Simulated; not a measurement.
# A series of single points on Cu2Se

System: Cu2Se (F-43m, 3 atoms in the cell).
Method: Kohn-Sham DFT of a periodic cell, r2SCAN with rVV10, DFT+U, built-in PAW small core, spin-polarised.

The 5 runs differ only in the geometry, by an even scaling of the cell at fixed fractional positions. The structure derives from an entry of the Crystallography Open Database.

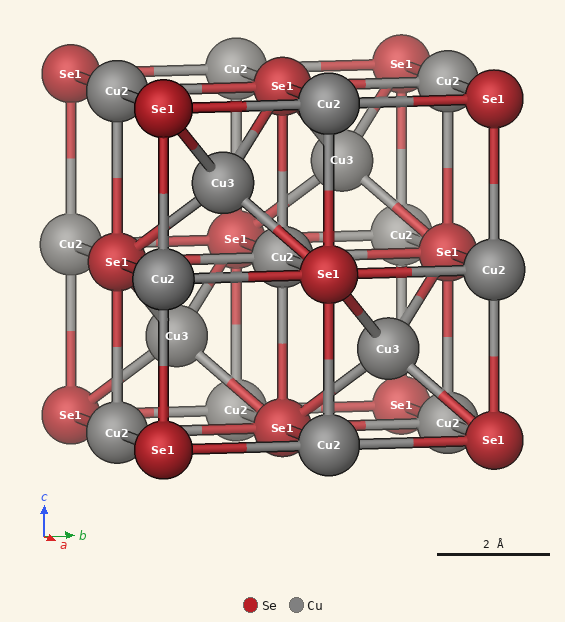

Figure 1. The structure of run 3 (ball-and-stick view of the cell 4 times as large as that of the calculation, set on its symmetry axes, seen slightly off an axis; atoms are numbered from 1 in the order of the input).

### Input of run 3
```yaml
crystal:
  lattice:
    - [0.0, 3.0795140427, 3.0795140427]
    - [3.0795140427, 0.0, 3.0795140427]
    - [3.0795140427, 3.0795140427, 0.0]
  atoms:
    - { symbol: Se, position_ang: [0.0, 0.0, 0.0] }
    - { symbol: Cu, spin: 0.6, position_ang: [3.079514043, 3.079514043, 3.079514043] }
    - { symbol: Cu, spin: -0.6, position_ang: [4.619271064, 4.619271064, 4.619271064] }
hamiltonian:
  xc: r2scan
  pseudopotentials: { kind: paw, core: small }
  dispersion: rvv10
  hubbard:
    sites: [{ species: Cu, l: d, u_eff: 5.3 }]
    projectors: ortho-atomic
    double_counting: amf
magnetization:
  spin_polarized: true
kpoints:
  mp_grid: { grid: [8, 8, 8] }
scf:
  occupations: { method: methfessel_paxton, width: 0.05 }
output:
  forces: true
  stress: true
  eigenvalues: true
```

Command:
```bash
dft run input.yaml --threads 2 --pin off --max-ram 5120MiB --backend cpu --events-out ev --progress --plain --runs-dir out
```

Lattice vectors (Å) and fractional positions of run 3:
```
   0.000000    3.079514    3.079514
   3.079514    0.000000    3.079514
   3.079514    3.079514    0.000000
Se  0.000000  0.000000  0.000000
Cu  0.500000  0.500000  0.500000
Cu  0.750000  0.750000  0.750000
```

Run 2 differs from it as follows:
```diff
-    - [0.0, 3.0795140427, 3.0795140427]
-    - [3.0795140427, 0.0, 3.0795140427]
-    - [3.0795140427, 3.0795140427, 0.0]
+    - [0.0, 3.0179071634, 3.0179071634]
+    - [3.0179071634, 0.0, 3.0179071634]
+    - [3.0179071634, 3.0179071634, 0.0]
-    - { symbol: Cu, spin: 0.6, position_ang: [3.079514043, 3.079514043, 3.079514043] }
-    - { symbol: Cu, spin: -0.6, position_ang: [4.619271064, 4.619271064, 4.619271064] }
+    - { symbol: Cu, spin: 0.6, position_ang: [3.017907163, 3.017907163, 3.017907163] }
+    - { symbol: Cu, spin: -0.6, position_ang: [4.526860745, 4.526860745, 4.526860745] }
```

### Results, with one run withheld

```csv
run,volume per atom (Å³),"free energy per atom, from the lowest run given (meV)",pressure (GPa)
1,17.943,0.00,−10.59
2,18.324,?,?
3,19.470,116.75,−13.59
4,19.851,149.74,−14.08
5,20.233,183.80,−14.49
```

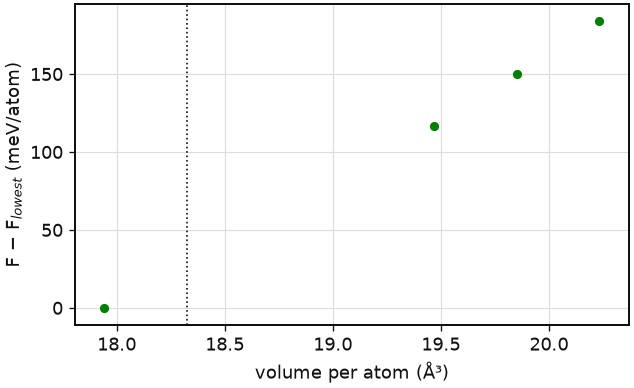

Figure 2. Free energy per atom of the runs given; the dotted line marks run 2.

Fit the runs given and predict run 2.

A quadratic polynomial in V^(−2/3) (the Birch–Murnaghan form), fitted to the 4 runs given, misses them by at most 0.05 meV per atom. With x = V^(−2/3) − 0.13879 Å⁻², it reads F = 105.87 − 17461 x + 3.6275e+05 x² (meV per atom). At run 2 it gives 26.46 meV per atom, and the run itself gives 26.37. The slope of the fit gives a pressure −dF/dV of −11.55 GPa there, and the run prints −11.52 GPa. The fit has no minimum inside this range.

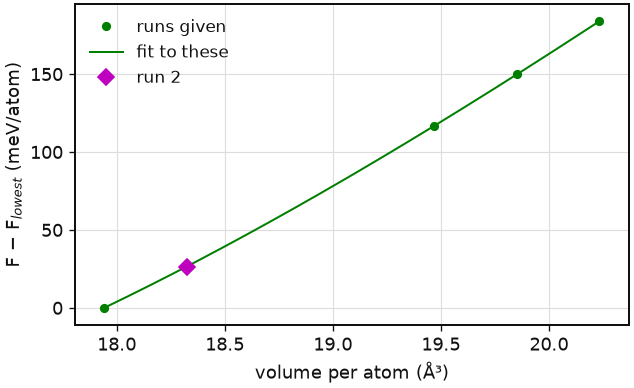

Figure 3. The fit and the withheld run.

### Output, shortened to warnings, some set-up lines, iterations and results (run 2)
```
Warning: of Cu the run reads no dataset of the core that `hamiltonian.pseudopotentials.core` asks for: this build lists none beside the file that it uses, or the input names that file
WARN: the starting moments were not kept: the SCF closed with an absolute magnetisation of 1.1e-5 μB, where they sum to 1.2 μB in size (2 sites). That is at most 0.1 of that sum. Measured as dr2_m measures the in/out step, that magnetisation stands 1.4e-10 eV from none, at or under the dr2_threshold of 1.0e-7 eV: it is no larger than a step whose dr2_m would equal this threshold. The system may …
Basis set: ecut = 500 eV, 1411 PW (Γ), exchange–correlation on 144×144×144 points (64 copies of the dense FFT grid, shifted against one another)
Symmetry: 24 space group operations
k-points: 29 of 512 (time reversal used)
Initial density: superposition of atomic densities (chi_scale 0.1, normalization cell, long waves kept (reshape's long-wave potential 0.00 eV rms))
[...]
SCF iter   1: F=—  HF=-18736.729153 eV  |F-HF|=—  |Δ(HF+E_count)|=         —  Δρ=6.25e-2 (↑4.24e-2 ↓6.25e-2)  dr2=8.23e-1  dr2_τ=9.45e-3  dr2_m=1.16e0  M=-0.012 μB ∫|m|=0.168 …
SCF iter   2: F=—  HF=-18736.732168 eV  |F-HF|=—  |Δ(HF+E_count)|=   3.02e-3  S|Δr|=    0.00e0  Δρ=3.86e-2 (↑3.86e-2 ↓3.29e-2)  dr2=1.78e-1  dr2_τ=4.29e-3  dr2_m=5.97e-1  …
SCF iter   3: F=—  HF=-18736.773285 eV  |F-HF|=—  |Δ(HF+E_count)|=   4.11e-2  S|Δr|=    0.00e0  Δρ=3.00e-2 (↑2.39e-2 ↓3.00e-2)  dr2=6.31e-2  dr2_τ=2.59e-3  dr2_m=3.49e-1  …
SCF iter   4: F=—  HF=-18736.822496 eV  |F-HF|=—  |Δ(HF+E_count)|=   4.92e-2  S|Δr|=    0.00e0  Δρ=2.14e-2 (↑2.14e-2 ↓1.82e-2)  dr2=1.46e-2  dr2_τ=1.28e-3  dr2_m=1.94e-1  …
SCF iter   5: F=—  HF=-18736.843944 eV  |F-HF|=—  |Δ(HF+E_count)|=   2.14e-2  S|Δr|=    0.00e0  Δρ=1.54e-2 (↑1.42e-2 ↓1.54e-2)  dr2=6.88e-3  dr2_τ=7.07e-4  dr2_m=1.09e-1  …
[... 9 lines ...]
SCF iter  15: F=—  HF=-18736.863680 eV  |F-HF|=—  |Δ(HF+E_count)|=   6.54e-7  S|Δr|=    0.00e0  Δρ=3.88e-6 (↑3.88e-6 ↓2.08e-6)  dr2=4.63e-9  dr2_τ=2.11e-11  dr2_m=3.91e-9  …
SCF iter  16: F=-18736.863680 eV  HF=-18736.863680 eV  |F-HF|=7.24e-8  |Δ(HF+E_count)|=   3.86e-7  S|Δr|=    0.00e0  Δρ=2.11e-6 (↑2.11e-6 ↓2.04e-6)  dr2=2.78e-10  …
SCF iter  17: F=-18736.863680 eV  HF=-18736.863680 eV  |F-HF|=5.92e-9  |Δ(HF+E_count)|=   7.43e-8  S|Δr|=    0.00e0  Δρ=6.71e-7 (↑4.13e-7 ↓6.71e-7)  dr2=3.69e-10  …
SCF iter  18: F=-18736.863680 eV  HF=-18736.863680 eV  |F-HF|=1.12e-9  |Δ(HF+E_count)|=   5.60e-9  S|Δr|=    0.00e0  Δρ=2.62e-7 (↑2.39e-7 ↓2.62e-7)  dr2=8.12e-11  …
SCF 1 converged in 18 iterations: F = -18736.863680 eV  dr2 = 8.12e-11
WARN: the starting moments were not kept: the SCF closed with an absolute magnetisation of 1.1e-5 μB, where they sum to 1.2 μB in size (2 sites). That is at most 0.1 of that sum. Measured as dr2_m measures the in/out step, that magnetisation stands 1.4e-10 eV from none, at or under the …
this state was not tested for a lower state beside it, because cold or Methfessel-Paxton smearing, or corrected tetrahedra, fill the levels in a way that the test cannot read (fill_not_monotonic; see scf.lower_state_search)
SCF converged after 18 iterations
Magnetization: -0.0000 μB (27.0000 up, 27.0000 down)
Absolute magnetization: 0.0000 μB (∫|ρ↑−ρ↓|, with the PAW one-centre terms)
Spin contamination: 0.0000 ħ² per cell (⟨S²⟩ above its minimum at these occupations)
Per-site moments (μB) at R_I (Å): [(3.627502918867789e-7, 1.078103511279067), (-3.4087515146527507e-6, 1.078103511279067), (-5.066402012411722e-7, 1.078103511279067)]
Free energy (F): -18736.863680 eV
Harris-Foulkes:  -18736.863680 eV  (|F-HF|=1.12e-9)
Internal energy: -18736.863807 eV  (E = F + TS)
E sigma→0 (E₀):  -18736.863712 eV
Entropy (-TS):   0.000126 eV (0.042 meV/atom)
Fermi energy:    10.204507 eV
--- Per-component energies (eV) ---
  E_band       = -1345.109824
  E_kinetic    = 714.786059
[...]
```

Notes on the run: some starting moments were not kept; the state was not tested for a lower one. Points of doubt noted for this run: state may lie high.

Time and hardware: 5 timed runs behind this (inputs of 3 atoms) took 24 to 29 s of wall time each (median 26 s), on 2 threads of Intel Xeon 6975P-C (Granite Rapids). The hosts were shared, and the program was a development build.
